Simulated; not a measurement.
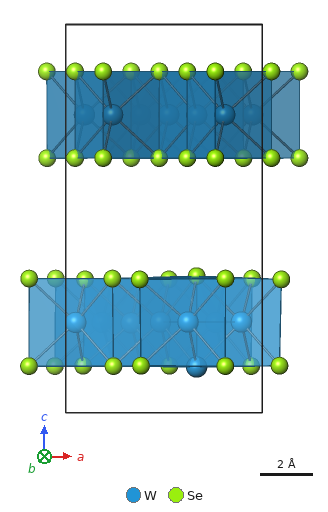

Starting structure of a defect cell of composition W5Se9 (cell charge −1). A polyhedral model of the cell of the calculation, seen along the b axis.

Case: W on a Se site (f), charge -1, atoms relaxed at the host's cell.

These are results of DFT PBE, scalar-relativistic, plane waves, PAW, not measurements.

Settings: plane-wave cutoff 420 eV; k-point mesh 2 × 2 × 2; occupations gaussian; smearing width 0.01 eV; collinear spin; atoms relaxed in a fixed cell; force threshold 0.025 eV/Å; at most 45 steps.

```xyz
42
Lattice="-1.6605 -8.6282 0.0000 -6.6420 5.7521 0.0000 0.0000 0.0000 -15.0438" Properties=species:S:1:pos:R:3 pbc="T T T"
W    -1.7348   -4.7670   -3.5114
W    -3.3067   -1.9949   -3.5114
W    -4.9815    0.9587   -3.4783
W    -6.6115    3.8625   -3.4944
W    -1.6517    0.9184   -3.4944
W    -4.9214   -4.7423   -3.5114
W    -6.6813   -1.9048   -3.4944
W    -3.3210   -3.8347  -11.5358
W    -4.9818   -0.9604  -11.5456
W    -6.6433    1.9185  -11.5456
W    -1.6602   -0.9608  -11.5454
W    -3.3193    1.9179  -11.5456
W    -6.6403   -3.8335  -11.5454
W    -1.6624   -6.7100  -11.5454
W    -3.3210   -3.8347   -1.7707
Se   -4.9732   -1.0086   -1.8167
Se   -6.6894    1.9352   -1.8167
Se   -1.6483   -1.0195   -1.8025
Se   -3.2819    1.9495   -1.8167
Se   -6.5954   -3.7938   -1.8025
Se   -1.7193   -6.6909   -1.8025
Se   -1.6582   -4.7944   -9.8630
Se   -3.3213   -1.9149   -9.8630
Se   -4.9815    0.9587   -9.8681
Se   -6.6405    3.8355   -9.8664
Se   -1.6606    0.9571   -9.8664
Se   -4.9835   -4.7949   -9.8630
Se   -6.6433   -1.9165   -9.8664
Se   -3.3210   -3.8347   -5.2905
Se   -5.0116   -0.9460   -5.1635
Se   -6.6159    1.9371   -5.1635
Se   -1.6334   -0.9776   -5.1954
Se   -3.3169    1.8850   -5.1635
Se   -6.6391   -3.8018   -5.1954
Se   -1.6904   -6.7248   -5.1954
Se   -1.6685   -4.7888  -13.2241
Se   -3.3210   -1.9266  -13.2241
Se   -4.9815    0.9587  -13.2222
Se   -6.6408    3.8357  -13.2232
Se   -1.6603    0.9572  -13.2232
Se   -4.9734   -4.7888  -13.2241
Se   -6.6433   -1.9168  -13.2232
```

> Predict the outcome.

The atom that moves furthest is Se29 (0.089 Å along −c). Largest moves by element: Se 0.089 Å, W 0.087 Å. The cell doesn't change. Near-neighbour distances that change, for instance: W1–W2 3.187 → 3.263 Å, W1–W15 2.533 → 2.602 Å, W1–Se31 2.595 → 2.571 Å, W1–Se21 2.573 → 2.552 Å. Among the angles between lasting bonds that change: W1–Se29–W2 77.0° → 79.4°. Over 4 geometry steps the energy falls by 81.0 meV per cell of the calculation. Largest force component: 0.83 eV/Å at the start, 0.0066 eV/Å at the end.

Step by step:

| step | E − E(0), meV/atom | largest force component, eV/Å |
| --- | --- | --- |
| 0 | 0.00 | 0.8336 |
| 1 | -0.30 | 0.2385 |
| 2 | -1.90 | 0.0621 |
| 3 | -1.92 | 0.0261 |
| 4 | -1.93 | 0.0066 |

The end point in the same view:

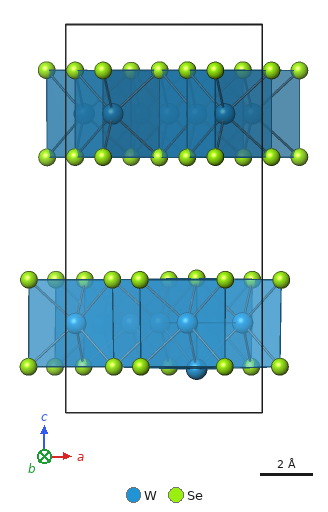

Limits of the set-up: the cell is charged, on a uniform background, and energies carry no finite-size correction.

Timing: the PBE relaxation behind this (42 atoms in its input) needed 8.8 min on 4 threads of virtual AMD Turin (Zen 5), with a peak memory of 6.9 GiB. Launch command: `dft run input.yaml --threads 4 --pin off --max-ram 10240MiB --backend cpu --events-out ev --progress --plain --runs-dir out`. The machine was shared, and the program was a development build.
